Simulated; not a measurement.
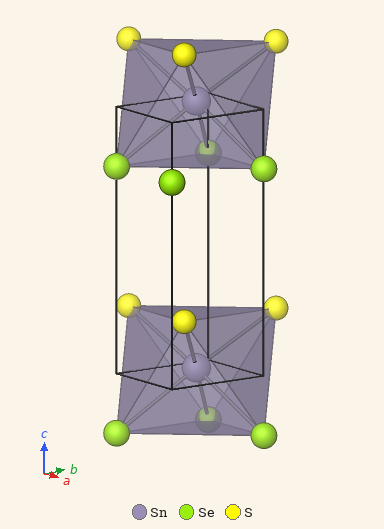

Structure drawing (polyhedral), viewed slightly off an axis. Thin lines show the conventional unit cell, with boundary atoms drawn in all their periodic places. Some atoms of the next cells are drawn as well.

SnSeS, space group P3m1 (No. 156), a = 3.83 Å, b = 3.83 Å, c = 6.91 Å, α = 90.00°, β = 90.00°, γ = 120.00°.

Method used: unnamed code, DFT PBE, scalar-relativistic, plane waves, PAW. It ran with 420 eV cutoff, a 9×9×4 grid in reciprocal space, Gaussian smearing of 0.02 eV, no spin polarisation.

**Metal or not?**

A semiconductor at this level, with a gap of 1.05 eV on the k-mesh (the true edges may lie between mesh points, so the gap can be somewhat smaller).

Its origin is a structure listed in the Materials Project. It was relaxed with DFT PBE, scalar-relativistic, plane waves, PAW under a constraint or pressure on the cell, so some stress remains.

Run time: the PBE cell relaxation behind this (3 atoms in its input) needed 32 s of wall time on one thread (processor not recorded). The program was a development build.
